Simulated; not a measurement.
**Ga$_{16}$SO$_{23}$ (cell with a defect): density, localisation and related maps**

```yaml
crystal:
  lattice:
    - [4.75827, -1.52366, 5.64779]
    - [6.13871, 4.57098, 0.00364]
    - [-1.38044, 6.09464, 5.64415]
  atoms:
    - { symbol: Ga, position: [0.84448, 0.79806, 0.86214] }
    - { symbol: Ga, position: [0.10004, 0.59004, 0.58167] }
    - { symbol: Ga, position: [0.59709, 0.08422, 0.08616] }
    - { symbol: Ga, position: [0.34967, 0.33611, 0.33657] }
    - { symbol: Ga, position: [0.90166, 0.41666, 0.41293] }
    - { symbol: Ga, position: [0.15373, 0.16677, 0.16634] }
    - { symbol: Ga, position: [0.65530, 0.66298, 0.65962] }
    - { symbol: Ga, position: [0.39773, 0.91858, 0.91397] }
    - { symbol: Ga, position: [0.03371, 0.78632, 0.17139] }
    - { symbol: Ga, position: [0.28711, 0.53247, 0.91929] }
    - { symbol: Ga, position: [0.78303, 0.03210, 0.42300] }
    - { symbol: Ga, position: [0.53358, 0.28074, 0.67134] }
    - { symbol: Ga, position: [0.71228, 0.45828, 0.09116] }
    - { symbol: Ga, position: [0.96879, 0.24433, 0.83828] }
    - { symbol: Ga, position: [0.47237, 0.71400, 0.32556] }
    - { symbol: Ga, position: [0.24852, 0.96483, 0.56125] }
    - { symbol: S, position: [0.97380, 0.02447, 0.72524] }
    - { symbol: O, position: [0.26162, 0.75291, 0.49243] }
    - { symbol: O, position: [0.75128, 0.25607, 0.00148] }
    - { symbol: O, position: [0.49013, 0.51380, 0.24059] }
    - { symbol: O, position: [0.72965, 0.26080, 0.48665] }
    - { symbol: O, position: [0.99980, 0.99354, 0.25735] }
    - { symbol: O, position: [0.50190, 0.49123, 0.75415] }
    - { symbol: O, position: [0.24347, 0.74800, 0.99956] }
    - { symbol: O, position: [0.09038, 0.56585, 0.34752] }
    - { symbol: O, position: [0.34319, 0.31680, 0.09829] }
    - { symbol: O, position: [0.84110, 0.80835, 0.59521] }
    - { symbol: O, position: [0.57952, 0.06505, 0.85460] }
    - { symbol: O, position: [0.65657, 0.67569, 0.90815] }
    - { symbol: O, position: [0.90983, 0.44406, 0.64856] }
    - { symbol: O, position: [0.40939, 0.93463, 0.15244] }
    - { symbol: O, position: [0.16676, 0.18916, 0.39343] }
    - { symbol: O, position: [0.44460, 0.90214, 0.67863] }
    - { symbol: O, position: [0.68188, 0.65239, 0.42764] }
    - { symbol: O, position: [0.18390, 0.15771, 0.93607] }
    - { symbol: O, position: [0.93054, 0.40489, 0.18006] }
    - { symbol: O, position: [0.31737, 0.34668, 0.57119] }
    - { symbol: O, position: [0.56855, 0.09479, 0.32137] }
    - { symbol: O, position: [0.07261, 0.57684, 0.82472] }
    - { symbol: O, position: [0.81304, 0.83765, 0.08398] }
```

The calculation used DFT PBEsol, scalar-relativistic, plane waves, PAW.

The density is the valence pseudo-density of a PAW calculation; it isn't the true density close to the nuclei.

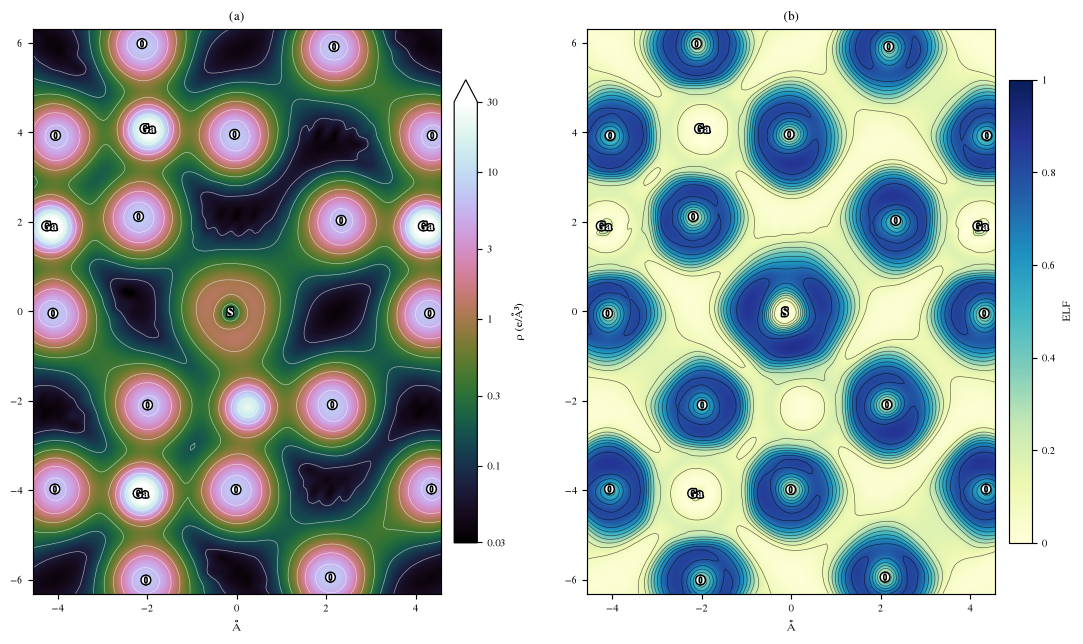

Figure 1. (a) valence charge density (pseudo); (b) electron localisation function on the (11̄0) plane of the calculation cell.

**Describe what can be read from this map.**

- The section cuts through Ga, S and O sites.
- Atoms just off the plane (Ga, 0.3 Å away) can leave unmarked features too.
- Ga–O (1.91 Å): the density is about 0.71 e/Å³ at the midpoint; the ELF peaks at about 0.85 in the valence shell of O, 0.6 Å from its nucleus, and is about 0.35 at the midpoint.
- Ga–O (1.95 Å): ρ at the midpoint is about 0.66 e/Å³; the ELF peaks at about 0.85 in the valence shell of O, 0.6 Å from its nucleus, and is about 0.35 at the midpoint.
- Ga–O (2.00 Å): the density is about 0.6 e/Å³ at the midpoint; the ELF peaks at about 0.85 in the valence shell of O, 0.6 Å from its nucleus, and is about 0.30 at the midpoint.
- Ga–O (2.07 Å): the density is about 0.5 e/Å³ at the midpoint; the ELF peaks at about 0.85 in the valence shell of O, 0.6 Å from its nucleus, and is about 0.30 at the midpoint: no localised pair shows between them.
- Between the atoms the lowest density in this plane is 0.03 e/Å³.
- The ELF also peaks beside O, away from the bonds: lone-pair regions.

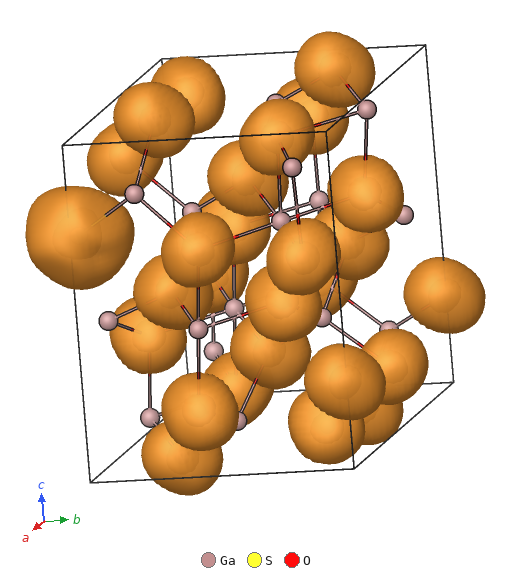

Figure 2. Isosurface of the ELF at 0.7 (orange), seen slightly off an axis. Only the valence region is drawn (cores and ρ < 0.01 e/Å³ removed). Sticks mark near contacts.

**Describe the localisation domains.**

The ELF exceeds this value in one region on S in which the atom's valence shell and bonds are merged and 23 regions wrapped around O (the valence shell of each), counted in one cell of 40 atoms. Any copies at cell faces, edges or corners count once.


Ga–O (1.81 Å): the ELF peaks at about 0.80 in the valence shell of O, 0.6 Å from its nucleus, and is about 0.40 at the midpoint. Ga–S (2.15 Å): the ELF peaks at about 0.90 in the valence shell of S, 0.8 Å from its nucleus, and is about 0.70 at the midpoint.

**Does the calculation give a band gap?**

It is gapped, with a Kohn–Sham gap of 2.4 eV at the computed k-points, an upper bound to the gap of this method.

Run time: the PBEsol relaxation behind this (40 atoms in its input) needed 49 s of wall time on 8 threads of AMD EPYC 9B14 (Zen 4), with a peak memory of 2.1 GiB. The command was `dft run input.yaml --threads 8 --pin off --max-ram 16384MiB --backend cpu --events-out ev --progress --plain --runs-dir out`. The host was shared, so the time is rough. The program was a development build.
